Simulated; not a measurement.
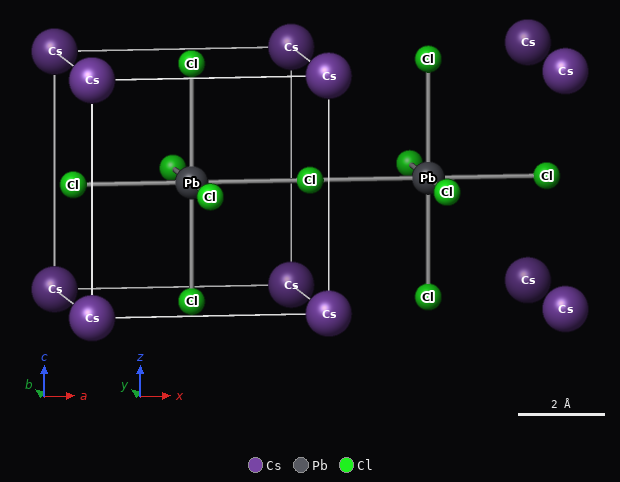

Energy scan for crystalline CsPbCl$_{3}$ (Pm-3m), in which the ratio of the cell's length along z to its lengths across, counted as 1 for the reference, is changed at fixed volume (a tetragonal or Bain path), with the atoms kept at their fractional coordinates. x, y and z are the Cartesian axes of the input. The picture shows the reference cell. A ball-and-stick model of the cell of the calculation, repeated 2 × 1 × 1 with one cell outlined, seen along the b axis, with a slight tilt.

The calculation used an electronic-structure code, DFT PBE, scalar-relativistic, plane waves, PAW. Settings: plane-wave cutoff 420 eV; k-point mesh 6 × 6 × 6; occupations gaussian; smearing width 0.05 eV; no spin polarisation. Energies (free energies at the smearing named) are counted from the cell as listed in its source, which wasn't relaxed.

```xyz
5
Lattice="5.6050 0.0000 0.0000 0.0000 5.6050 0.0000 0.0000 0.0000 5.6050" Properties=species:S:1:pos:R:3 pbc="T T T"
Cs    0.0000    0.0000    0.0000
Pb    2.8025    2.8025    2.8025
Cl    0.0000    2.8025    2.8025
Cl    2.8025    0.0000    2.8025
Cl    2.8025    2.8025    0.0000
```

Q: Predict the energy profile (the relative ratio: 0.707, 0.850, 1.000, 1.200, 1.414).

A:
| axial ratio over its reference value | energy change (meV/atom) |
| --- | --- |
| 0.707 | 753 |
| 0.850 | 131 |
| 1.000 | 0 |
| 1.200 | 117 |
| 1.414 | 397 |

The lowest computed point lies at the relative ratio 1.00 (0 meV/atom). At the ends of the scan the energy is 753 meV/atom (0.707) and 397 meV/atom (1.414). The unrelaxed reference is under a pressure of 1.8 GPa. The distortion takes the space group from Pm-3m to P4/mmm. At the relative ratio 1.414 the cell of the drawing goes a 5.605 → 4.994 Å, b 5.605 → 4.994 Å, c 5.605 → 7.061 Å. The band gap on the mesh, 1.93 eV in the reference, closes at 0.707, 1.414.

As a plot:

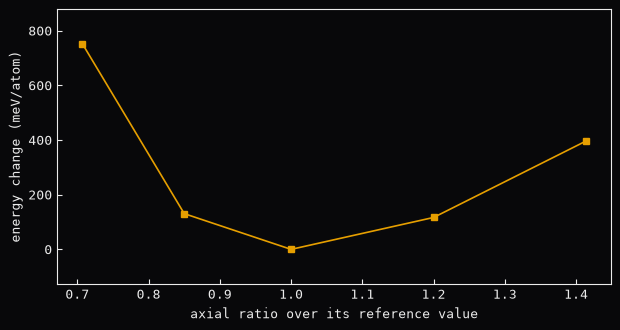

Timing: 5 of the runs behind this (PBE single point; inputs of 5 atoms) took 6.4 to 9.3 s of wall time each (median 7.8 s), on one thread of Arm Neoverse V1 (where recorded). Launch command of the longest: `dft run input.yaml --threads 1 --pin off --max-ram 2560MiB --backend cpu --events-out ev --progress --plain --runs-dir out`. Some hosts were shared with other jobs. The program was a development build.
